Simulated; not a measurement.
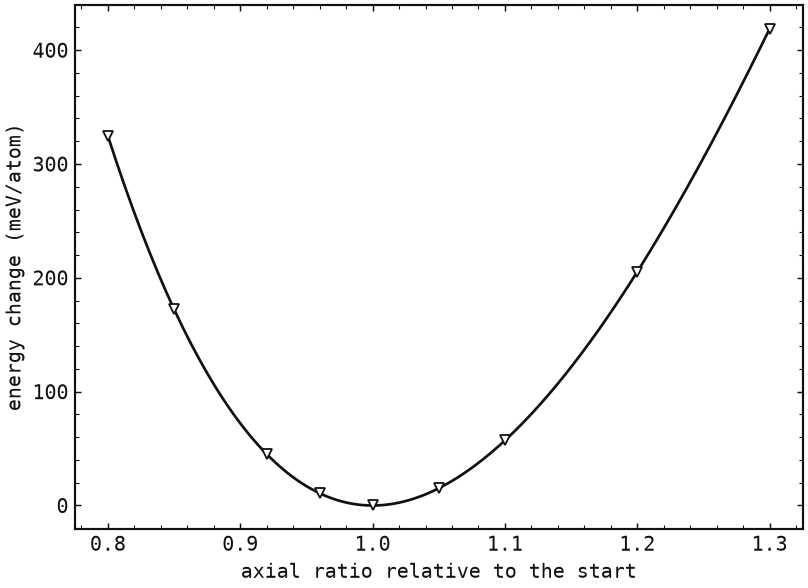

Plotted: energy change against relative axial ratio for BaTiO₃, space group R3m (No. 160).

Starting cell:
```xyz
5
Lattice="2.8401 1.6397 2.3314 -2.8401 1.6397 2.3314 0.0000 -3.2794 2.3314" Properties=species:S:1:pos:R:3 pbc="T T T"
Ba    0.0000    0.0000    0.0195
Ti    0.0000    0.0000    3.6108
O     0.0000   -1.6082    4.5688
O    -1.3928    0.8041    4.5688
O     1.3928    0.8041    4.5688
```

Method: deformation of a crystal at fixed volume, lengths along the axis scaled against those across it, fractional coordinates fixed, by plane-wave density functional theory with PAW datasets, free energies less that of the undisturbed cell, pressure positive in compression; scalar-relativistic. Level: r2SCAN, no spin polarisation.

- wave cutoff: 500 eV
- k mesh: 6×6×6
- occupations: Gaussian
- smearing width: 0.05 eV
- k shift: (0, 0, 0) (mesh steps)
- start: relaxed
- path: axial
- axis direction: (0, 0, 1) (Cartesian unit vector)

From this curve and the settings, what does the calculation give for the pressure and gap on the k mesh at the same points?

The pressure goes from 1.115 GPa at relative axial ratio 0.80 to 6.818 GPa at 1.30, not monotonically, with a low of −0.286 GPa at 0.92, and changes sign near 0.88 and 1.00. The gap on the k mesh stays open and runs from 1.734 eV at relative axial ratio 0.80 to 1.942 eV at 1.30, with its largest value, 2.868 eV, at 1.00.

```tsv
axial ratio relative to the start	pressure (GPa)	gap on the k mesh (eV)
0.80	1.115	1.734
0.85	0.250	2.148
0.92	-0.286	2.628
0.96	-0.256	2.808
1.00	-0.005	2.868
1.05	0.587	2.833
1.10	1.444	2.718
1.20	3.801	2.369
1.30	6.818	1.942
```

Limits of the calculation: the atomic fractions, and in a volume scan the shape, are frozen while scaling, which makes layered, chain and framework solids too stiff.

Cost: 9 of the runs behind this (r2SCAN single point; inputs of 5 atoms) needed 5.5 to 6.9 s of wall time each (median 6.1 s), on one thread of Intel Xeon 6975P-C (Granite Rapids). Launch command: `dft run input.yaml --threads 1 --pin off --max-ram 2560MiB --backend cpu --events-out ev --progress --plain --runs-dir out`. The hosts were shared, so the times are rough. The program was a development build.
